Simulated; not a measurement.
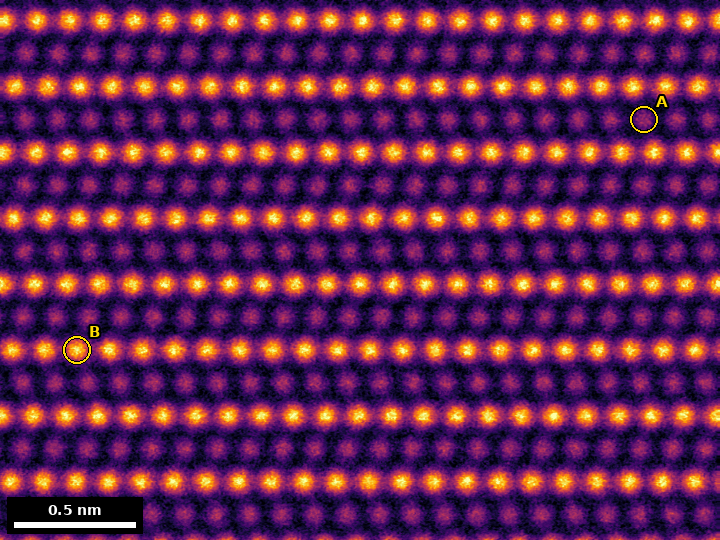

Integrated-DPC-like image of CrSb (P6_3/mmc, No. 194) along [310]. Simulated as the projected potential of neutral atoms (B = 0.8 Å²) blurred by a 0.69 Å probe, the thin-sample limit of integrated differential phase contrast. Shot noise and a slight drift were added. Structure: the input geometry of a calculation.

```
Cr Sb
1.0
     4.10800    0.00000    0.00000
    -2.05400    3.55763    0.00000
     0.00000    0.00000    5.44000
Cr Sb
2 2
Direct
  0.00000 0.00000 0.50000
  0.00000 0.00000 0.00000
  0.33333 0.66667 0.75000
  0.66667 0.33333 0.25000
```

Question: Name the elements in each circled column.

Answer: A: Cr (1 Cr per 10.87 Å along the beam; about 45 % of the brightest peak). B: Sb (1 Sb per 10.87 Å along the beam; the brightest kind). Brightness is counted from the darkest point of the image.

Timing: the calculation behind this (8 atoms in its input) needed 33 s on 2 threads (processor not recorded). The program was a development build.
